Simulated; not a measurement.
## K: 5 runs along one coordinate

System: K (1 atom in the cell).
Method: DFT PBEsol, scalar-relativistic, plane waves, PAW, no spin polarisation.

The 5 runs differ only in the geometry, by a strain of the cell at fixed fractional positions. Against run 3, the strain is εxx = η and εyy = η. The structure derives from an entry of the Crystallography Open Database.

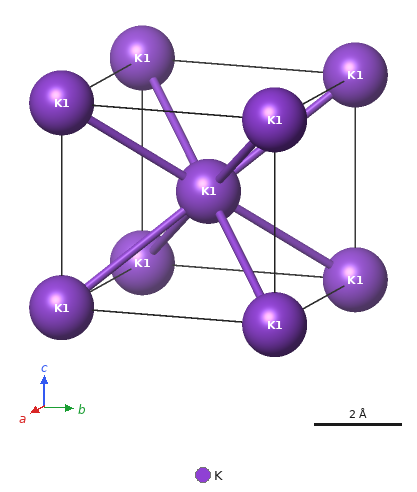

Figure 1. The structure of run 3 (ball-and-stick view of the cell 2 times as large as that of the calculation, set on its symmetry axes, seen slightly off an axis; atoms are numbered from 1 in the order of the input). An atom can appear more than once, as a periodic image.

**Input of run 3**
```yaml
crystal:
  lattice:
    - [-2.618, 2.618, 2.40856]
    - [2.618, -2.618, 2.40856]
    - [2.618, 2.618, -2.40856]
  atoms:
    - { symbol: K, position: [0.0, 0.0, 0.0] }
basis:
  ecutwfc: 420
kpoints:
  mp_grid: { grid: [14, 14, 14] }
hamiltonian:
  xc: pbesol
scf:
  occupations: { method: gaussian, width: 0.15 }
output:
  forces: true
  stress: true
  eigenvalues: true
```

Command:
```bash
dft run input.yaml --threads 1 --pin off --max-ram 2560MiB --backend cpu --events-out ev --progress --plain --runs-dir out
```

Run 2 differs from it as follows:
```diff
-    - [-2.618, 2.618, 2.40856]
-    - [2.618, -2.618, 2.40856]
-    - [2.618, 2.618, -2.40856]
+    - [-2.51328, 2.51328, 2.40856]
+    - [2.51328, -2.51328, 2.40856]
+    - [2.51328, 2.51328, -2.40856]
```

**Results, with one run withheld**

```tsv
run	strain parameter η (%)	free energy per atom, from the lowest run given (meV)	pressure (GPa)
1	−8.0000	51.00	1.38
2	−4.0000	?	?
3	0.0000	2.90	0.31
4	4.0000	0.00	−0.02
5	8.0000	7.24	−0.25
```

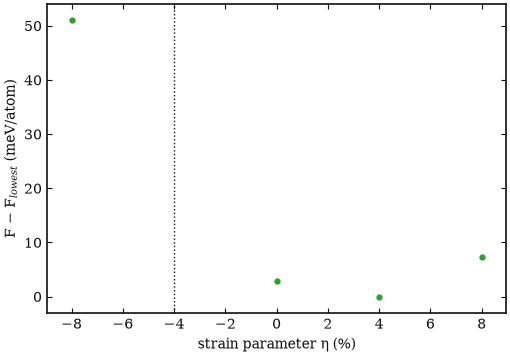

Figure 2. Free energy per atom of the runs given; the dotted line marks run 2.

Estimate the energy of run 2 from the others.

A quadratic polynomial in the coordinate, fitted to the 4 runs given, misses them by at most 0.86 meV per atom. With x = η − 1.0000, it reads F = 1.2412 − 1.9055 x + 0.40125 x² (meV per atom). At run 2 it gives 20.80 meV per atom, and the run itself gives 18.70. The fit has its minimum at η = 3.3745 %. The fit misses that run by 2.10 meV per atom.

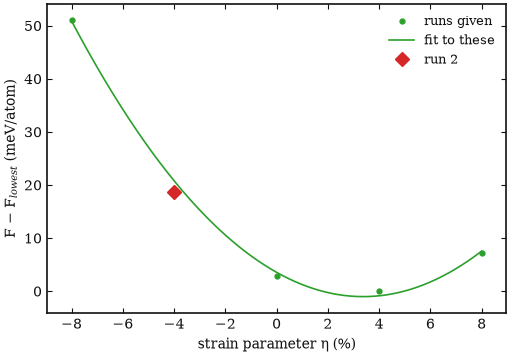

Figure 3. The fit and the withheld run.

**Output, shortened to warnings, some set-up lines, iterations and results (run 2)**
```
Basis set: ecut = 420 eV, 1181 PW (Γ), exchange–correlation on 60×60×60 points (8 copies of the dense FFT grid, shifted against one another)
Symmetry: 16 space group operations
k-points: 244 of 2744
Initial density: superposition of atomic densities (neutral atoms: chi_scale 0, normalization atom), corrected by the library's trained network
[...]
SCF iter   1: F=—  HF=-1516.011522 eV  |F-HF|=—  |Δ(HF+E_count)|=         —  Δρ=1.38e-3  dr2=6.70e-4  ethr=1.77e-3  ⟨swp⟩=5.0  Hψ=15924  notcnv=0
SCF iter   2: F=—  HF=-1516.011060 eV  |F-HF|=—  |Δ(HF+E_count)|=   4.62e-4  Δρ=5.97e-4  dr2=9.58e-5  ethr=7.45e-6  ⟨swp⟩=2.0  Hψ=4938  notcnv=0
SCF iter   3: F=—  HF=-1516.011017 eV  |F-HF|=—  |Δ(HF+E_count)|=   4.31e-5  Δρ=1.51e-4  dr2=1.02e-5  ethr=1.06e-6  ⟨swp⟩=2.0  Hψ=2956  notcnv=0
SCF iter   4: F=—  HF=-1516.011012 eV  |F-HF|=—  |Δ(HF+E_count)|=   4.74e-6  Δρ=3.46e-5  dr2=6.53e-7  ethr=1.14e-7  ⟨swp⟩=2.6  Hψ=3262  notcnv=0
SCF iter   5: F=-1516.011013 eV  HF=-1516.011013 eV  |F-HF|=1.32e-8  |Δ(HF+E_count)|=   2.03e-7  Δρ=4.97e-6  dr2=2.02e-8  ethr=7.26e-9  ⟨swp⟩=1.5  Hψ=2275  notcnv=0
SCF iter   6: F=-1516.011013 eV  HF=-1516.011013 eV  |F-HF|=7.54e-10  |Δ(HF+E_count)|=   1.48e-8  Δρ=1.42e-6  dr2=1.88e-9  ethr=2.24e-10  ⟨swp⟩=2.4  Hψ=7523  notcnv=0
SCF 1 converged in 6 iterations: F = -1516.011013 eV  dr2 = 1.88e-9
SCF converged after 6 iterations
Free energy (F): -1516.011013 eV
Harris-Foulkes:  -1516.011013 eV  (|F-HF|=7.54e-10)
Internal energy: -1516.002834 eV  (E = F + TS)
E sigma→0 (E₀):  -1516.006923 eV
Entropy (-TS):   -0.008179 eV (-8.179 meV/atom)
Fermi energy:    2.553205 eV
--- Per-component energies (eV) ---
  E_band       = -134.348584
  E_kinetic    = 252.363561
  E_local      = -711.013422  (includes V_loc(G=0)·N_el)
  E_nonlocal   = 13.945343
  E_hartree    = 250.930257
  E_xc         = -132.232879
  E_vxc        = -162.023546  (∫ρ·V_xc dr)
  E_paw        = -761.861552  (= ΣΔE_a)
  E_vpaw       = -29.481149  (= ΣTr[D̂ρ^β])
  E_aug_tail   = -0.000003  (compensation charges beyond the density's cutoff)
  E_ewald      = -428.242024
  E_core_change = 0.107885  (= ΣΔE_core)
  E_smearing   = -0.008179  (= −TS)
  E_closure    = 0.000000  (closes the sum)
  Σ components = -1516.011013   (vs F -1516.011013, Δ=0.00e0)
--- Forces (eV/Å), atoms counted from 1 ---
  atom   1  K      0.00000000     0.00000000    -0.00000000
  max |Σ_I F_I| component: 4.93e-32 eV/Å
--- Stress (GPa, compression-positive) ---
        0.738317       0.000000       0.000000
        0.000000       0.738317       0.000000
        0.000000      -0.000000       0.803357
  P = ⅓ Tr σ = 0.7600 GPa (7.600 kbar)
```

Run times: 5 timed runs behind this (PBEsol single point) took 2.9 to 8.8 s of wall time each (median 7.3 s), on one thread of Arm Neoverse V1. The hosts were shared, so the times are rough. The program was a development build.
